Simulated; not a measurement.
Geometry relaxation, with input and output: Al3Cu2 (part 1 of 2)

Al3Cu2 (P-3m1, 5 atoms in the cell), computed with DFT LDA, scalar-relativistic, plane waves, PAW, no spin polarisation.

The structure derives from a Materials Project entry. It belongs to a series of runs on one base structure; here: cell and atoms relaxed tightly for response.

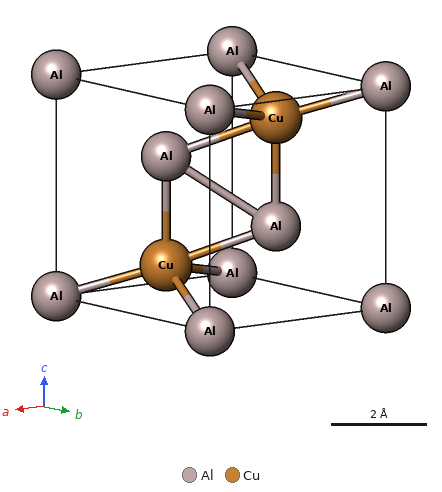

Fig. 1: The structure as given in the input (ball-and-stick view of the cell of the calculation, seen at an oblique angle).

Results in brief

| quantity | value |
| --- | --- |
| outcome | converged |
| space group (tolerance 0.01 Å) | P-3m1 (164) |
| electrons treated | 47 |
| free energy | −14651.0744 eV |
| Fermi energy | 11.507 eV |
| gap on the k-point mesh | none (metallic) |
| pressure | 0.00 GPa |
| final volume | 70.39 Å³ |
| largest force (length of the vector) at the end | under 0.001 eV/Å |
| final cell | a = 4.058 Å, b = 4.058 Å, c = 4.935 Å, α = 90.00°, β = 90.00°, γ = 120.00° |
| hardware | 2 threads of Oxide Virtual Turin-like (Zen 5), 32 GiB of memory available, shared host |
| wall time | 32 s (CPU time 62 s) |
| peak memory | 0.56 GiB |

Notes

Results are sensitive to the k-point mesh.

The input
```yaml
crystal:
  lattice:
    - [4.0558389478, 0.0, 0.0]
    - [-2.0279194739, 3.5124595625, 0.0]
    - [0.0, 0.0, 4.9320181101]
  atoms:
    - { symbol: Al, position: [0.0, 0.0, 0.0] }
    - { symbol: Al, position: [0.3333333333, 0.6666666667, 0.3508592142] }
    - { symbol: Al, position: [0.6666666667, 0.3333333333, 0.6491407858] }
    - { symbol: Cu, position: [0.3333333333, 0.6666666667, 0.8415141681] }
    - { symbol: Cu, position: [0.6666666667, 0.3333333333, 0.1584858319] }
basis:
  ecutwfc: 420
kpoints:
  mp_grid: { grid: [12, 12, 8] }
hamiltonian:
  xc: lda
scf:
  occupations: { method: fermi_dirac, width: 0.15 }
output:
  forces: true
  stress: true
  eigenvalues: true
relax:
  adjacent_minimum: "off"
  f_tol: 0.001
  max_steps: 60
  cell: { stress_tol: 0.01 }
```

Run as:
```bash
dft run input.yaml --threads 2 --pin off --max-ram 6144MiB --backend cpu --events-out ev --progress --plain --runs-dir out
```

What the program printed
```
band count auto-derived: 30 (N_el = 47.0; filled up to band 24; 29 by the electrons, moments and atoms)
Engine: dft, x86_64-unknown-linux-gnu
Pseudopotentials: kind: paw
Pseudopotential: Al, paw, valence charge 3, recommended cutoff 420 eV (normal), Al.paw
Pseudopotential: Cu, paw, valence charge 19, recommended cutoff 420 eV (normal), Cu.paw
Functional definition: SPW92
  exchange = slater_x
  correlation = pw_c
Crystal: 5 atoms, lattice volume = 70.261 Å³
Basis set: ecut = 420 eV, 1385 PW (Γ)
Bands: 30, of which v1, the nominal top of the filled ones, is band 24 counted from 1 (23 counted from 0)
Symmetry: 12 space group operations
Space group: P-3m1 (ITA 164), of the structure as read, at distance tolerance 4.1e-5 Å
k-points: 131 of 1152
Non-local potential: Al, projectors of the file, l = 0: 2, l = 1: 2, l = 2: 1
Non-local potential: Cu, projectors of the file, l = 0: 3, l = 1: 2, l = 2: 3, l = 3: 1
PAW form: soft (Blöchl's): semilocal exchange-correlation on the pseudo side does not see the compensation charge
PAW frozen core: Al, regenerated for the run's functional, and the local potential with it (the file was generated under x = pbe(κ = 0.804, μ = 0.2195149727645171), c = pbe(β = 0.06672455060314922))
PAW frozen core: Cu, regenerated for the run's functional, and the local potential with it (the file was generated under x = pbe(κ = 0.804, μ = 0.2195149727645171), c = pbe(β = 0.06672455060314922))
PAW one-centre angular grid: Al, 110 points (default); XC on 64 Gauss nodes
PAW one-centre angular grid: Cu, 590 points (default); XC on 64 Gauss nodes
Initial density: superposition of atomic densities (neutral atoms: chi_scale 0, normalization atom), corrected by the library's trained network
Initial wavefunctions: pseudopotential atomic-orbital guess
Functional: x = slater, c = lda
SCF iter   1: F=—  HF=-14651.084566 eV  |F-HF|=—  |Δ(HF+E_count)|=         —  Δρ=1.12e-2  dr2=3.82e-2  ethr=1.77e-3  ⟨swp⟩=6.5  Hψ=17821  notcnv=0
preconditioner: auto → Kerker (q_TF=auto, 2.551 Å⁻¹)  [metal: Δε(μ)=0.018 eV  Ē_g=8.264 eV  σ=0.150 eV  W_gap=0.03  n_scr=22 (ndim 8)  ℏωp=24.7 eV  f_vac=0.000  D(μ)=1.21/eV (n_scr^D=2)]
SCF iter   2: F=—  HF=-14651.075180 eV  |F-HF|=—  |Δ(HF+E_count)|=   9.39e-3  Δρ=2.47e-3  dr2=3.61e-3  ethr=8.14e-5  ⟨swp⟩=2.3  Hψ=7635  notcnv=0
SCF iter   3: F=—  HF=-14651.074500 eV  |F-HF|=—  |Δ(HF+E_count)|=   6.79e-4  Δρ=1.85e-3  dr2=1.37e-3  ethr=7.68e-6  ⟨swp⟩=2.1  Hψ=4969  notcnv=0
SCF iter   4: F=—  HF=-14651.074253 eV  |F-HF|=—  |Δ(HF+E_count)|=   2.47e-4  Δρ=3.52e-4  dr2=7.25e-5  ethr=2.92e-6  ⟨swp⟩=1.0  Hψ=3927  notcnv=0
SCF iter   5: F=—  HF=-14651.074237 eV  |F-HF|=—  |Δ(HF+E_count)|=   1.58e-5  Δρ=3.93e-5  dr2=1.43e-6  ethr=1.54e-7  ⟨swp⟩=1.0  Hψ=3928  notcnv=0
SCF iter   6: F=—  HF=-14651.074238 eV  |F-HF|=—  |Δ(HF+E_count)|=   2.02e-7  Δρ=2.45e-5  dr2=6.25e-7  ethr=3.04e-9  ⟨swp⟩=2.6  Hψ=5909  notcnv=0
SCF iter   7: F=-14651.074238 eV  HF=-14651.074238 eV  |F-HF|=1.86e-8  |Δ(HF+E_count)|=   8.80e-8  Δρ=3.94e-6  dr2=2.10e-8  ethr=2.13e-10  ⟨swp⟩=2.8  Hψ=13800  notcnv=0
SCF 1 converged in 7 iterations: F = -14651.074238 eV  dr2 = 2.10e-8
  greatest PAW one-centre occupation: 1.000 electrons in one spin orbital (limit 2), on the Cu atom at site 4 (counted from 0), in its partial waves of l = 0
relax step   1: F+E_penalty+E_count = -14651.07423755 eV  Δ(F+E_penalty+E_count) = +0.000e0 eV  max|allowed force component| = 1.575e-2 eV/Å  Δτ_max = 0.0000 Å  P = +0.219 GPa  Ω = 70.261 Å³  (7 SCF iters, dr2 threshold 1.00e-7 eV, accepted)
Crystal: 5 atoms, lattice volume = 70.339 Å³
Initial density: handed on by an earlier stage of this run
Initial wavefunctions: those handed on with the density
iter 1 solved again at ethr=2.49e-7 eV; its pass at ethr=3.10e-3 eV (dr2=1.17e-4 eV) is discarded
SCF iter   1: F=—  HF=-14651.074321 eV  |F-HF|=—  |Δ(HF+E_count)|=         —  Δρ=4.87e-4  dr2=1.21e-4  ethr=2.49e-7  ⟨swp⟩=1.2  Hψ=15532  notcnv=0
preconditioner: auto → Kerker (q_TF=auto, 2.551 Å⁻¹)  [metal: Δε(μ)=0.009 eV  Ē_g=8.306 eV  σ=0.150 eV  W_gap=0.01  n_scr=22 (ndim 8)  ℏωp=24.7 eV  f_vac=0.000  D(μ)=1.22/eV (n_scr^D=2)]
SCF iter   2: F=—  HF=-14651.074300 eV  |F-HF|=—  |Δ(HF+E_count)|=   2.02e-5  Δρ=1.08e-4  dr2=6.65e-6  ethr=2.49e-7  ⟨swp⟩=2.2  Hψ=5070  notcnv=0
SCF iter   3: F=—  HF=-14651.074297 eV  |F-HF|=—  |Δ(HF+E_count)|=   3.76e-6  Δρ=8.05e-5  dr2=4.56e-6  ethr=1.42e-8  ⟨swp⟩=2.1  Hψ=5698  notcnv=0
iter 4 did not close the SCF: its close was put off for the readings that it lacked (scf_convergence_deferred on its scf_iter line)
SCF iter   4: F=-14651.074296 eV  HF=-14651.074296 eV  |F-HF|=5.72e-8  |Δ(HF+E_count)|=   8.50e-7  Δρ=1.73e-5  dr2=1.21e-7  ethr=9.71e-9  ⟨swp⟩=2.6  Hψ=5977  notcnv=0
iter 5 did not close the SCF: its close was put off for the readings that it lacked (scf_convergence_deferred on its scf_iter line)
SCF iter   5: F=-14651.074296 eV  HF=-14651.074296 eV  |F-HF|=4.06e-10  |Δ(HF+E_count)|=   1.12e-7  Δρ=2.83e-6  dr2=5.84e-9  ethr=2.57e-10  ⟨swp⟩=2.0  Hψ=6406  notcnv=0
SCF iter   6: F=-14651.074296 eV  HF=-14651.074296 eV  |F-HF|=2.38e-10  |Δ(HF+E_count)|=   1.69e-9  Δρ=8.41e-7  dr2=8.44e-10  ethr=1.24e-11  ⟨swp⟩=1.9  Hψ=11021  notcnv=0
SCF 2 converged in 6 iterations: F = -14651.074296 eV  dr2 = 8.44e-10
relax step   2: F+E_penalty+E_count = -14651.07429583 eV  Δ(F+E_penalty+E_count) = -5.828e-5 eV  max|allowed force component| = 1.044e-2 eV/Å  Δτ_max = 0.0008 Å  P = +0.082 GPa  Ω = 70.339 Å³  energy of the carried Pulay correction = -4.061e-5 eV  (6 SCF iters, dr2 threshold 1.86e-7 eV, accepted)
Crystal: 5 atoms, lattice volume = 70.391 Å³
iter 1 solved again at ethr=1.38e-7 eV; its pass at ethr=3.10e-3 eV (dr2=6.47e-5 eV) is discarded
SCF iter   1: F=—  HF=-14651.074315 eV  |F-HF|=—  |Δ(HF+E_count)|=         —  Δρ=3.73e-4  dr2=6.69e-5  ethr=1.38e-7  ⟨swp⟩=2.0  Hψ=15868  notcnv=0
preconditioner: auto → Kerker (q_TF=auto, 2.551 Å⁻¹)  [metal: Δε(μ)=0.005 eV  Ē_g=8.300 eV  σ=0.150 eV  W_gap=0.01  n_scr=22 (ndim 8)  ℏωp=24.6 eV  f_vac=0.000  D(μ)=1.23/eV (n_scr^D=2)]
SCF iter   2: F=—  HF=-14651.074309 eV  |F-HF|=—  |Δ(HF+E_count)|=   6.18e-6  Δρ=1.19e-4  dr2=6.32e-6  ethr=1.38e-7  ⟨swp⟩=2.4  Hψ=5359  notcnv=0
SCF iter   3: F=—  HF=-14651.074297 eV  |F-HF|=—  |Δ(HF+E_count)|=   1.21e-5  Δρ=7.05e-5  dr2=3.08e-6  ethr=1.34e-8  ⟨swp⟩=2.3  Hψ=6305  notcnv=0
SCF iter   4: F=—  HF=-14651.074296 eV  |F-HF|=—  |Δ(HF+E_count)|=   5.92e-7  Δρ=1.38e-5  dr2=1.03e-7  ethr=6.55e-9  ⟨swp⟩=2.7  Hψ=6794  notcnv=0
iter 5 did not close the SCF: its close was put off for the readings that it lacked (scf_convergence_deferred on its scf_iter line)
SCF iter   5: F=-14651.074296 eV  HF=-14651.074296 eV  |F-HF|=2.36e-10  |Δ(HF+E_count)|=   3.83e-8  Δρ=2.23e-6  dr2=3.42e-9  ethr=2.19e-10  ⟨swp⟩=2.0  Hψ=5644  notcnv=0
SCF iter   6: F=-14651.074296 eV  HF=-14651.074296 eV  |F-HF|=5.13e-10  |Δ(HF+E_count)|=   2.15e-9  Δρ=7.68e-7  dr2=8.32e-10  ethr=7.29e-12  ⟨swp⟩=2.0  Hψ=12646  notcnv=0
SCF 3 converged in 6 iterations: F = -14651.074296 eV  dr2 = 8.32e-10
relax step   3: F+E_penalty+E_count = -14651.07429600 eV  Δ(F+E_penalty+E_count) = -1.754e-7 eV  max|allowed force component| = 2.888e-3 eV/Å  Δτ_max = 0.0011 Å  P = -0.009 GPa  Ω = 70.391 Å³  energy of the carried Pulay correction = -6.757e-5 eV  (6 SCF iters, dr2 threshold 2.61e-8 eV, accepted)
Crystal: 5 atoms, lattice volume = 70.389 Å³
iter 1 solved again at ethr=2.50e-9 eV; its pass at ethr=3.10e-3 eV (dr2=1.17e-6 eV) is discarded
SCF iter   1: F=—  HF=-14651.074299 eV  |F-HF|=—  |Δ(HF+E_count)|=         —  Δρ=5.92e-5  dr2=1.20e-6  ethr=2.50e-9  ⟨swp⟩=2.2  Hψ=16827  notcnv=0
preconditioner: auto → Kerker (q_TF=auto, 2.551 Å⁻¹)  [metal: Δε(μ)=0.005 eV  Ē_g=8.298 eV  σ=0.150 eV  W_gap=0.01  n_scr=22 (ndim 8)  ℏωp=24.6 eV  f_vac=0.000  D(μ)=1.23/eV (n_scr^D=2)]
SCF iter   2: F=—  HF=-14651.074299 eV  |F-HF|=—  |Δ(HF+E_count)|=   4.63e-7  Δρ=3.22e-5  dr2=3.74e-7  ethr=2.50e-9  ⟨swp⟩=1.0  Hψ=3930  notcnv=0
SCF iter   3: F=—  HF=-14651.074298 eV  |F-HF|=—  |Δ(HF+E_count)|=   1.75e-7  Δρ=5.93e-6  dr2=1.50e-8  ethr=7.96e-10  ⟨swp⟩=2.1  Hψ=6685  notcnv=0
SCF iter   4: F=—  HF=-14651.074298 eV  |F-HF|=—  |Δ(HF+E_count)|=   3.75e-9  Δρ=2.37e-6  dr2=4.29e-9  ethr=3.20e-11  ⟨swp⟩=2.4  Hψ=6559  notcnv=0
iter 5 did not close the SCF: its close was put off for the readings that it lacked (scf_convergence_deferred on its scf_iter line)
SCF iter   5: F=-14651.074298 eV  HF=-14651.074298 eV  |F-HF|=3.33e-10  |Δ(HF+E_count)|=  4.86e-10  Δρ=6.18e-7  dr2=4.18e-10  ethr=9.13e-12  ⟨swp⟩=1.5  Hψ=4109  notcnv=0
SCF iter   6: F=-14651.074298 eV  HF=-14651.074298 eV  |F-HF|=9.09e-12  |Δ(HF+E_count)|=  8.55e-11  Δρ=7.70e-8  dr2=1.11e-11  ethr=1.00e-12  ⟨swp⟩=2.3  Hψ=13187  notcnv=0
SCF 4 converged in 6 iterations: F = -14651.074298 eV  dr2 = 1.11e-11
relax step   4: F+E_penalty+E_count = -14651.07429847 eV  Δ(F+E_penalty+E_count) = -2.462e-6 eV  max|allowed force component| = 9.469e-4 eV/Å  Δτ_max = 0.0003 Å  P = -0.006 GPa  Ω = 70.389 Å³  energy of the carried Pulay correction = -6.660e-5 eV  (6 SCF iters, dr2 threshold 5.91e-10 eV, accepted)
Crystal: 5 atoms, lattice volume = 70.385 Å³
iter 1 solved again at ethr=1.31e-9 eV; its pass at ethr=3.10e-3 eV (dr2=6.14e-7 eV) is discarded
SCF iter   1: F=—  HF=-14651.074301 eV  |F-HF|=—  |Δ(HF+E_count)|=         —  Δρ=3.97e-5  dr2=6.37e-7  ethr=1.31e-9  ⟨swp⟩=3.0  Hψ=19082  notcnv=0
SCF iter   2: F=—  HF=-14651.074301 eV  |F-HF|=—  |Δ(HF+E_count)|=   1.93e-7  Δρ=1.88e-5  dr2=1.39e-7  ethr=1.31e-9  ⟨swp⟩=2.0  Hψ=6548  notcnv=0
SCF iter   3: F=—  HF=-14651.074301 eV  |F-HF|=—  |Δ(HF+E_count)|=   5.83e-8  Δρ=8.99e-6  dr2=3.64e-8  ethr=2.95e-10  ⟨swp⟩=2.0  Hψ=6685  notcnv=0
SCF iter   4: F=—  HF=-14651.074301 eV  |F-HF|=—  |Δ(HF+E_count)|=   9.47e-9  Δρ=1.64e-6  dr2=1.37e-9  ethr=7.73e-11  ⟨swp⟩=2.4  Hψ=6580  notcnv=0
iter 5 did not close the SCF: its close was put off for the readings that it lacked (scf_convergence_deferred on its scf_iter line)
SCF iter   5: F=-14651.074301 eV  HF=-14651.074301 eV  |F-HF|=5.64e-11  |Δ(HF+E_count)|=  1.29e-10  Δρ=2.43e-7  dr2=7.06e-11  ethr=2.91e-12  ⟨swp⟩=2.5  Hψ=6560  notcnv=0
SCF iter   6: F=-14651.074301 eV  HF=-14651.074301 eV  |F-HF|=0.00e0  |Δ(HF+E_count)|=  3.64e-12  Δρ=8.66e-8  dr2=1.20e-11  ethr=1.00e-12  ⟨swp⟩=2.2  Hψ=11466  notcnv=0
SCF 5 converged in 6 iterations: F = -14651.074301 eV  dr2 = 1.20e-11
relax step   5: F+E_penalty+E_count = -14651.07430082 eV  Δ(F+E_penalty+E_count) = -2.352e-6 eV  max|allowed force component| = 5.326e-5 eV/Å  Δτ_max = 0.0002 Å  P = -0.000 GPa  Ω = 70.385 Å³  energy of the carried Pulay correction = -6.458e-5 eV  (6 SCF iters, dr2 threshold 3.18e-10 eV, accepted)
Initial wavefunctions: pseudopotential atomic-orbital guess (no wavefunctions were taken with the density)
iter 1 solved again at ethr=1.08e-7 eV; its pass at ethr=3.10e-3 eV (dr2=5.06e-5 eV) is discarded
```
